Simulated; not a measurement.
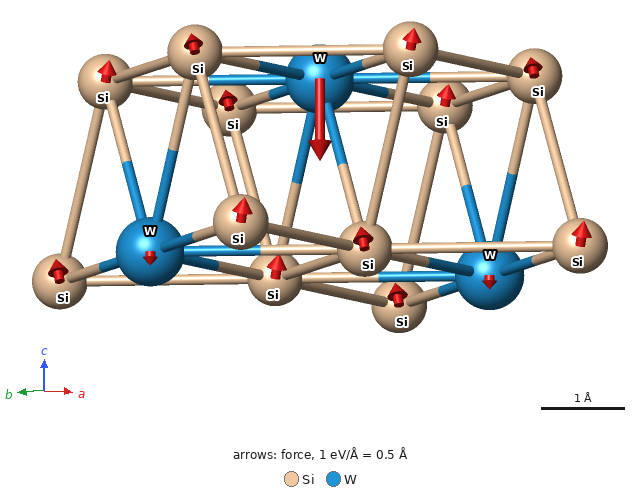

Starting geometry of a slab of composition Si₂W (cut from the I4/mmm phase) with the computed forces as red arrows. A ball-and-stick model of the atoms within 4.2 Å of the atom that moves most (axes of the 2 × 2 repeat of the cell, outlined in the plane, without the vacuum), seen from a free direction.

Case: clean slab, lower half held. The slab is the (1 1 0) face of Si2W. 6 atoms are held fixed.

Theory: DFT PBEsol, scalar-relativistic, plane waves, PAW.

Input
```yaml
crystal:
  lattice:
    - [4.5290183145, 0.0, 0.0]
    - [-2.2645091572, 3.9078662647, 0.0]
    - [0.0, 0.0, 23.7935274717]
  atoms:
    - { symbol: Si, position: [0.1655010554, 0.3310021107, 0.3572400103] }
    - { symbol: Si, position: [0.8344989446, 0.6689978893, 0.3572400103] }
    - { symbol: W, position: [0.5, 0.0, 0.3572400103] }
    - { symbol: Si, position: [0.6655010554, 0.3310021107, 0.4524133368] }
    - { symbol: Si, position: [0.3344989446, 0.6689978893, 0.4524133368] }
    - { symbol: W, position: [0.0, 0.0, 0.4524133368] }
    - { symbol: Si, position: [0.1655010554, 0.3310021107, 0.5475866632] }
    - { symbol: Si, position: [0.8344989446, 0.6689978893, 0.5475866632] }
    - { symbol: W, position: [0.5, 0.0, 0.5475866632] }
    - { symbol: Si, position: [0.6655010554, 0.3310021107, 0.6427599897] }
    - { symbol: Si, position: [0.3344989446, 0.6689978893, 0.6427599897] }
    - { symbol: W, position: [0.0, 0.0, 0.6427599897] }
basis:
  ecutwfc: 420
kpoints:
  mp_grid: { grid: [7, 7, 1] }
hamiltonian:
  xc: pbesol
scf:
  occupations: { method: gaussian, width: 0.1 }
output:
  forces: true
  eigenvalues: true
  write_density: true
  write_potential: true
  elf: true
  volumetric_format: npy
relax:
  adjacent_minimum: "off"
  f_tol: 0.03
  max_steps: 70
  constraints: [{ sites: [0, 1, 2, 3, 4, 5] }]
efield:
  axis: 3
  dipole_correction: true
  ramp_width: 0.04
```

Run as
```bash
dft run input.yaml --threads 1 --pin off --max-ram 2560MiB --backend cpu --events-out ev --progress --plain --runs-dir out
```

What follows when this structure is relaxed?

It isn't relaxed: the largest force vector, on W12, is 2.02 eV/Å. The atoms end up moving mostly along the starting forces (cosine between the two patterns 0.94). The atom that moves furthest is W12 (0.13 Å along the normal (−c)). By element the largest moves are W 0.13 Å, Si 0.05 Å. The cell doesn't change. Among the contacts that change: Si7–W12 2.608 → 2.487 Å, W9–W12 3.202 → 3.137 Å, Si10–Si11 2.587 → 2.523 Å, W9–Si10 2.608 → 2.657 Å. Over 4 geometry steps the energy falls by 0.181 eV per cell of the calculation. The largest force component left free by the constraints goes from 2 to 0.0044 eV/Å.

Cost: a run of the PBEsol relaxation behind this (12 atoms in its input) took 2.4 min of wall time on one thread of Intel Xeon Platinum 8488C (Sapphire Rapids), with a peak memory of 0.76 GiB. The host was shared, so the time is rough. The program was a development build.
